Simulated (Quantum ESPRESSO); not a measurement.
# Run report: HfS2, band-structure run (part 3 of 3)

The same run, continued: HfS2 (P-3m1, 3 atoms in the cell); Kohn-Sham DFT of a periodic cell, r2SCAN, SG15 PBE 1.2, no spin polarisation (Quantum ESPRESSO 7.5); cutoff 884.37 eV, 6×6×4 k-mesh, fermi-dirac of 0.05 eV. The structure derives from a Materials Project entry.

Geometry of the input (Å; fractional positions):
```
3.6397  0.0000  0.0000
-1.8198  3.1520  0.0000
0.0000  0.0000  6.0556
Hf 0.0000  0.0000  0.0000
S  0.3333  0.6667  0.2360
S  0.6667  0.3333  0.7640
```

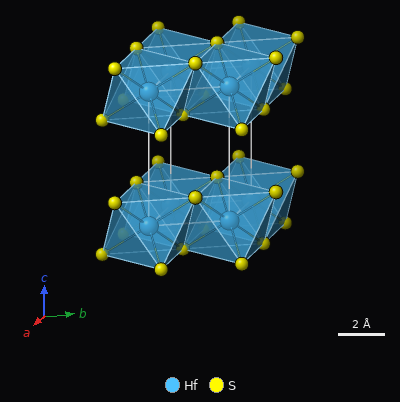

Figure 1. The input geometry (polyhedral view of the cell of the calculation, seen slightly off an axis; polyhedra are completed across the faces of the cell).

**What the program printed, continued**
```
   -54.8048 -22.9391 -22.8618 -22.8482  -2.8761  -2.7832  -1.9399  -1.8972
    -1.8894  -1.8710  -1.8352  -1.8062  -1.7205   5.0569   5.9534   6.7833
     7.1476   7.3752   7.9896  11.7504  12.9197  13.4853  15.1212  16.5210
    17.0926  18.3004  19.6193

          k = 0.3877 0.4477-0.3495 (  4152 PWs)   bands (ev):

   -54.8048 -22.9391 -22.8619 -22.8482  -2.9189  -2.7400  -1.9400  -1.8971
    -1.8893  -1.8710  -1.8353  -1.8082  -1.7110   4.9923   5.7821   6.7697
     7.2304   7.4809   8.2495  11.5937  12.9436  13.4913  15.1091  16.3105
    17.3344  17.5289  19.4880

          k = 0.3877 0.4477-0.1748 (  4149 PWs)   bands (ev):

   -54.8048 -22.9391 -22.8618 -22.8482  -2.9437  -2.7148  -1.9399  -1.8972
    -1.8894  -1.8710  -1.8352  -1.8082  -1.7103   5.0083   5.8648   6.7548
     7.1738   7.3632   8.2599  11.6095  13.0815  13.4764  15.0130  16.1116
    17.5234  18.0104  18.7419

          k = 0.3877 0.6715 0.0000 (  4143 PWs)   bands (ev):

   -54.8041 -22.9073 -22.9073 -22.8572  -2.7403  -2.7402  -1.9389  -1.8941
    -1.8941  -1.8753  -1.8295  -1.7541  -1.7541   5.4854   5.8739   5.8739
     7.3212   7.3212   7.7213  12.1471  13.2447  13.2447  15.2876  15.2877
    17.4070  20.1063  20.1064

          k = 0.3877 0.6715 0.1748 (  4158 PWs)   bands (ev):

   -54.8041 -22.9073 -22.9073 -22.8573  -2.7405  -2.7405  -1.9389  -1.8940
    -1.8940  -1.8753  -1.8295  -1.7543  -1.7543   5.5900   5.7937   5.7937
     7.4579   7.4579   7.5270  12.2150  13.1043  13.1043  15.5329  15.5329
    17.7709  19.4302  19.5843

          k = 0.3877 0.6715-0.3495 (  4158 PWs)   bands (ev):

   -54.8041 -22.9073 -22.9073 -22.8573  -2.7408  -2.7407  -1.9389  -1.8939
    -1.8939  -1.8753  -1.8295  -1.7546  -1.7546   5.7154   5.7241   5.7241
     7.3166   7.5861   7.5861  12.2786  12.9764  12.9764  15.8017  15.8017
    18.3516  18.8304  18.9592

          k = 0.3877 0.6715-0.1748 (  4158 PWs)   bands (ev):

   -54.8041 -22.9073 -22.9073 -22.8573  -2.7405  -2.7405  -1.9389  -1.8940
    -1.8940  -1.8753  -1.8295  -1.7543  -1.7543   5.5900   5.7937   5.7937
     7.4579   7.4579   7.5270  12.2150  13.1043  13.1043  15.5329  15.5329
    17.7709  19.4302  19.4302

          k = 0.3877-0.4477 0.0000 (  4147 PWs)   bands (ev):

   -54.8048 -22.9391 -22.8618 -22.8482  -2.9147  -2.7441  -1.9399  -1.8974
    -1.8894  -1.8710  -1.8352  -1.8062  -1.7198   5.0723   6.0828   6.8072
     6.9352   7.3067   8.0272  11.7549  13.0672  13.4680  15.0337  16.2099
    17.5834  18.4002  19.2749

          k = 0.3877-0.4477 0.1748 (  4149 PWs)   bands (ev):

   -54.8048 -22.9391 -22.8618 -22.8482  -2.9437  -2.7148  -1.9399  -1.8972
    -1.8894  -1.8710  -1.8352  -1.8082  -1.7103   5.0083   5.8648   6.7548
     7.1738   7.3632   8.2599  11.6095  13.0815  13.4764  15.0130  16.1116
    17.5234  18.0104  18.7419

          k = 0.3877-0.4477-0.3495 (  4152 PWs)   bands (ev):

   -54.8048 -22.9391 -22.8619 -22.8482  -2.9189  -2.7400  -1.9400  -1.8971
    -1.8893  -1.8710  -1.8353  -1.8082  -1.7110   4.9923   5.7821   6.7697
     7.2304   7.4809   8.2495  11.5937  12.9436  13.4913  15.1091  16.3105
    17.3344  17.5289  19.4869

          k = 0.3877-0.4477-0.1748 (  4149 PWs)   bands (ev):

   -54.8048 -22.9391 -22.8618 -22.8482  -2.8761  -2.7832  -1.9399  -1.8972
    -1.8894  -1.8710  -1.8352  -1.8062  -1.7205   5.0569   5.9534   6.7833
     7.1476   7.3752   7.9896  11.7504  12.9197  13.4853  15.1212  16.5210
    17.0926  18.3004  19.6195

          k = 0.3877-0.2238 0.0000 (  4159 PWs)   bands (ev):

   -54.8064 -22.9188 -22.8700 -22.8152  -3.2478  -2.7544  -1.9420  -1.8960
    -1.8870  -1.8640  -1.8467  -1.8148  -1.7311   5.3564   6.2613   6.3827
     6.8815   8.1969   8.4778  11.0773  13.0940  13.4196  15.6030  15.6048
    17.3587  17.9850  19.0868

          k = 0.3877-0.2238 0.1748 (  4150 PWs)   bands (ev):

   -54.8064 -22.9188 -22.8701 -22.8152  -3.2418  -2.7591  -1.9420  -1.8958
    -1.8869  -1.8640  -1.8467  -1.8156  -1.7237   5.1643   5.9440   6.8175
     6.8280   8.3050   8.8217  10.9698  13.1088  13.5706  15.1217  15.3523
    16.9959  17.2121  19.9777

          k = 0.3877-0.2238-0.3495 (  4148 PWs)   bands (ev):

   -54.8064 -22.9188 -22.8701 -22.8152  -3.1598  -2.8457  -1.9421  -1.8957
    -1.8869  -1.8639  -1.8467  -1.8134  -1.7362   5.1989   5.8298   6.8209
     7.1809   8.2876   8.5411  10.9612  13.1467  13.4518  15.3274  15.3587
    16.7528  17.3704  19.5730

          k = 0.3877-0.2238-0.1748 (  4150 PWs)   bands (ev):

   -54.8064 -22.9188 -22.8701 -22.8152  -3.1684  -2.8385  -1.9421  -1.8959
    -1.8869  -1.8640  -1.8468  -1.8122  -1.7438   5.3816   5.9760   6.8858
     6.9184   8.1791   8.2103  11.0607  13.1295  13.3273  15.6150  15.9037
    16.7356  18.2668  19.4571

          k = 0.3877 0.0000 0.0000 (  4151 PWs)   bands (ev):

   -54.8072 -22.8878 -22.8752 -22.8186  -3.4075  -2.7578  -1.9431  -1.8936
    -1.8869  -1.8613  -1.8475  -1.8169  -1.7376   5.7845   6.0582   6.3565
     7.0178   7.7654   8.9309  11.8093  12.3785  13.4593  14.6029  15.7715
    18.3452  18.5797  19.0824

          k = 0.3877 0.0000 0.1748 (  4133 PWs)   bands (ev):

   -54.8072 -22.8878 -22.8752 -22.8186  -3.3497  -2.8207  -1.9432  -1.8934
    -1.8869  -1.8613  -1.8475  -1.8145  -1.7475   5.6516   6.0063   6.5813
     7.1454   7.7587   8.8307  11.8761  12.2391  13.5425  14.6950  15.3486
    18.2351  18.8031  18.9784

          k = 0.3877 0.0000-0.3495 (  4140 PWs)   bands (ev):

   -54.8072 -22.8878 -22.8753 -22.8186  -3.2728  -2.9032  -1.9433  -1.8933
    -1.8869  -1.8613  -1.8475  -1.8113  -1.7578   5.6107   5.8850   6.7733
     7.3485   7.7177   8.6982  11.9813  12.0846  13.6013  14.8018  14.9854
    18.2415  18.7277  19.2259

          k = 0.3877 0.0000-0.1748 (  4133 PWs)   bands (ev):

   -54.8072 -22.8878 -22.8752 -22.8186  -3.3497  -2.8207  -1.9432  -1.8934
    -1.8869  -1.8613  -1.8475  -1.8145  -1.7475   5.6516   6.0063   6.5813
     7.1454   7.7587   8.8307  11.8761  12.2391  13.5425  14.6950  15.3486
    18.2351  18.8031  18.9786

          k =-0.5816-0.3358 0.0000 (  4144 PWs)   bands (ev):

   -54.8048 -22.9622 -22.8612 -22.8252  -2.9526  -2.7164  -1.9401  -1.8996
    -1.8882  -1.8696  -1.8423  -1.8309  -1.6673   4.5838   6.4730   6.8588
     6.9684   7.6268   8.1271  10.9076  13.4363  13.5592  15.9932  16.0853
    16.7470  17.7819  19.6975

          k =-0.5816-0.3358 0.1748 (  4152 PWs)   bands (ev):

   -54.8048 -22.9622 -22.8612 -22.8252  -2.9850  -2.6832  -1.9401  -1.8994
    -1.8882  -1.8696  -1.8423  -1.8309  -1.6582   4.5387   6.1793   6.8017
     7.0327   8.0860   8.2191  10.8462  13.4321  13.5701  15.7727  15.8913
    16.8285  17.2020  19.0592

          k =-0.5816-0.3358-0.3495 (  4148 PWs)   bands (ev):

   -54.8048 -22.9621 -22.8613 -22.8251  -3.0113  -2.6562  -1.9401  -1.8992
    -1.8882  -1.8696  -1.8423  -1.8309  -1.6488   4.4907   6.0007   6.7507
     7.0719   8.3058   8.4879  10.7520  13.4275  13.5821  15.5796  15.8527
    16.5234  17.1005  18.2518

          k =-0.5816-0.1119 0.0000 (  4147 PWs)   bands (ev):

   -54.8048 -22.9391 -22.8618 -22.8482  -2.9147  -2.7441  -1.9399  -1.8974
    -1.8894  -1.8710  -1.8352  -1.8062  -1.7198   5.0723   6.0828   6.8072
     6.9352   7.3067   8.0272  11.7549  13.0672  13.4680  15.0337  16.2099
    17.5834  18.4002  19.2749

          k =-0.5816-0.1119 0.1748 (  4149 PWs)   bands (ev):

   -54.8048 -22.9391 -22.8618 -22.8482  -2.9437  -2.7148  -1.9399  -1.8972
    -1.8894  -1.8710  -1.8352  -1.8082  -1.7103   5.0083   5.8648   6.7548
     7.1738   7.3632   8.2599  11.6095  13.0815  13.4764  15.0130  16.1116
    17.5234  18.0104  18.7419

          k =-0.5816-0.1119-0.3495 (  4152 PWs)   bands (ev):

   -54.8048 -22.9391 -22.8619 -22.8482  -2.9189  -2.7400  -1.9400  -1.8971
    -1.8893  -1.8710  -1.8353  -1.8082  -1.7110   4.9923   5.7821   6.7697
     7.2304   7.4809   8.2495  11.5937  12.9436  13.4913  15.1091  16.3105
    17.3345  17.5289  19.4873

          k =-0.5816-0.1119-0.1748 (  4149 PWs)   bands (ev):

   -54.8048 -22.9391 -22.8618 -22.8482  -2.8761  -2.7832  -1.9399  -1.8972
    -1.8894  -1.8710  -1.8352  -1.8062  -1.7205   5.0569   5.9534   6.7833
     7.1476   7.3752   7.9896  11.7504  12.9197  13.4853  15.1212  16.5210
    17.0926  18.3004  19.6197

          k =-0.5816 0.1119 0.0000 (  4147 PWs)   bands (ev):

   -54.8048 -22.9391 -22.8618 -22.8482  -2.9147  -2.7441  -1.9399  -1.8974
    -1.8894  -1.8710  -1.8352  -1.8062  -1.7198   5.0723   6.0828   6.8072
     6.9352   7.3067   8.0272  11.7549  13.0672  13.4680  15.0337  16.2099
    17.5834  18.4002  19.2750

          k =-0.5816 0.1119 0.1748 (  4149 PWs)   bands (ev):

   -54.8048 -22.9391 -22.8618 -22.8482  -2.8761  -2.7832  -1.9399  -1.8972
    -1.8894  -1.8710  -1.8352  -1.8062  -1.7205   5.0569   5.9534   6.7833
     7.1476   7.3752   7.9896  11.7504  12.9197  13.4853  15.1212  16.5210
    17.0926  18.3004  19.6194

          k =-0.5816 0.1119-0.3495 (  4152 PWs)   bands (ev):

   -54.8048 -22.9391 -22.8619 -22.8482  -2.9189  -2.7400  -1.9400  -1.8971
    -1.8893  -1.8710  -1.8353  -1.8082  -1.7110   4.9923   5.7821   6.7697
     7.2304   7.4809   8.2495  11.5937  12.9436  13.4913  15.1091  16.3105
    17.3344  17.5289  19.4868

          k =-0.5816 0.1119-0.1748 (  4149 PWs)   bands (ev):

   -54.8048 -22.9391 -22.8618 -22.8482  -2.9437  -2.7148  -1.9399  -1.8972
    -1.8894  -1.8710  -1.8352  -1.8082  -1.7103   5.0083   5.8648   6.7548
     7.1738   7.3632   8.2599  11.6095  13.0815  13.4764  15.0130  16.1116
    17.5235  18.0104  18.7419

          k =-0.5816-1.0073 0.0000 (  4144 PWs)   bands (ev):

   -54.8048 -22.9622 -22.8612 -22.8252  -2.9526  -2.7164  -1.9401  -1.8996
    -1.8882  -1.8696  -1.8423  -1.8309  -1.6673   4.5838   6.4730   6.8588
     6.9684   7.6268   8.1271  10.9076  13.4363  13.5592  15.9932  16.0853
    16.7470  17.7819  19.6976

          k =-0.5816-1.0073 0.1748 (  4152 PWs)   bands (ev):

   -54.8048 -22.9622 -22.8612 -22.8252  -2.9850  -2.6832  -1.9401  -1.8994
    -1.8882  -1.8696  -1.8423  -1.8309  -1.6582   4.5387   6.1793   6.8017
     7.0327   8.0860   8.2191  10.8462  13.4321  13.5701  15.7727  15.8913
    16.8285  17.2020  19.0592

          k =-0.5816-1.0073-0.3495 (  4148 PWs)   bands (ev):

   -54.8048 -22.9621 -22.8613 -22.8251  -3.0113  -2.6562  -1.9401  -1.8992
    -1.8882  -1.8696  -1.8423  -1.8309  -1.6488   4.4907   6.0007   6.7507
     7.0719   8.3058   8.4879  10.7520  13.4275  13.5821  15.5796  15.8527
    16.5234  17.1005  18.2518

     the Fermi energy is    10.0965 ev

!    total energy              =    -487.49556274 Ry
     estimated scf accuracy    <          3.8E-09 Ry
     smearing contrib. (-TS)   =      -0.00000001 Ry
     internal energy E=F+TS    =    -487.49556273 Ry

     The total energy is F=E-TS. E is the sum of the following terms:
     one-electron contribution =    -373.23067710 Ry
     hartree contribution      =     211.13661164 Ry
     xc contribution           =     -46.37826785 Ry
     ewald contribution        =    -279.02322942 Ry

     convergence has been achieved in  13 iterations

     Forces acting on atoms (cartesian axes, Ry/au):

     atom    1 type  1   force =    -0.00000251    0.00000019   -0.00000406
     atom    2 type  2   force =     0.00000143    0.00000015   -0.00811309
     atom    3 type  2   force =     0.00000107   -0.00000034    0.00811715

     Total force =     0.011477     Total SCF correction =     0.000119

     Computing stress (Cartesian axis) and pressure

          total   stress  (Ry/bohr**3)                   (kbar)     P=      -19.07
  -0.00014939  -0.00000000   0.00000000          -21.98       -0.00        0.00
  -0.00000000  -0.00014940   0.00000000           -0.00      -21.98        0.00
   0.00000000   0.00000000  -0.00009022            0.00        0.00      -13.27

=------------------------------------------------------------------------------=
   JOB DONE.
=------------------------------------------------------------------------------=
```

**File pp_potential.out**
```
This program is part of the open-source Quantum ESPRESSO suite
     for quantum simulation of materials; please cite
         "P. Giannozzi et al., J. Phys.:Condens. Matter 21 395502 (2009);
         "P. Giannozzi et al., J. Phys.:Condens. Matter 29 465901 (2017);
         "P. Giannozzi et al., J. Chem. Phys. 152 154105 (2020);
          URL
     in publications or presentations arising from this work. More details at

     ./tmp/pwscf.save/

     WARNING: libxc functional with ID  497 depends
      on external parameters: check the user_guide of
      QE if you need to modify them or to check their
      default values.

     WARNING: libxc functional with ID  498 depends
      on external parameters: check the user_guide of
      QE if you need to modify them or to check their
      default values.

     IMPORTANT: XC functional enforced from input :
     Exchange-correlation= R2SCAN
                           (   0   0   0   0   0 497 498)
     Any further DFT definition will be discarded
     Please, verify this is what you really want

     G-vector sticks info
     --------------------
     sticks:   dense  smooth     PW     G-vecs:    dense   smooth      PW
     Sum         847     847    265                33197    33197    5757

     Using Slab Decomposition

     Reading meta-gga kinetic term

     Calling punch_plot, plot_num =  11
     Writing data to file  potential.dat
     Reading data from file  potential.dat

     Writing data to be plotted to file potential.cube
     Plot Type: 3D                     Output format: Gaussian cube

=------------------------------------------------------------------------------=
   JOB DONE.
=------------------------------------------------------------------------------=
```

**File pp_elf.out**
```
This program is part of the open-source Quantum ESPRESSO suite
     for quantum simulation of materials; please cite
         "P. Giannozzi et al., J. Phys.:Condens. Matter 21 395502 (2009);
         "P. Giannozzi et al., J. Phys.:Condens. Matter 29 465901 (2017);
         "P. Giannozzi et al., J. Chem. Phys. 152 154105 (2020);
          URL
     in publications or presentations arising from this work. More details at

     ./tmp/pwscf.save/

     WARNING: libxc functional with ID  497 depends
      on external parameters: check the user_guide of
      QE if you need to modify them or to check their
      default values.

     WARNING: libxc functional with ID  498 depends
      on external parameters: check the user_guide of
      QE if you need to modify them or to check their
      default values.

     IMPORTANT: XC functional enforced from input :
     Exchange-correlation= R2SCAN
                           (   0   0   0   0   0 497 498)
     Any further DFT definition will be discarded
     Please, verify this is what you really want

     G-vector sticks info
     --------------------
     sticks:   dense  smooth     PW     G-vecs:    dense   smooth      PW
     Sum         847     847    265                33197    33197    5757

     Using Slab Decomposition

     Reading meta-gga kinetic term

     Calling punch_plot, plot_num =   8
     Message from routine do_elf_kin:
     elf/kin + US not fully implemented
     Writing data to file  elf.dat
     Reading data from file  elf.dat

     Writing data to be plotted to file elf.cube
     Plot Type: 3D                     Output format: Gaussian cube

=------------------------------------------------------------------------------=
   JOB DONE.
=------------------------------------------------------------------------------=
```

**Results in brief**

```tsv
quantity	value
outcome	converged
space group (tolerance 0.01 Å)	P-3m1 (164)
electrons treated	38
free energy	−6632.7150 eV
Fermi energy of the self-consistent step	10.096 eV
gap on the k-point mesh	1.36 eV
gap on the band path	1.31 eV
pressure	−1.91 GPa
largest force (length of the vector)	0.209 eV/Å
hardware	2 threads of Arm Neoverse V2, 24 GiB of memory available, shared host
wall time	6.1 min (CPU time 12 min)
peak memory	0.3 GiB
```

**Notes**

Further notes kept with the run: potentials made for another functional. Points of doubt noted for this run: potentials made for another functional. Spin–orbit coupling is left out, which matters for Hf.
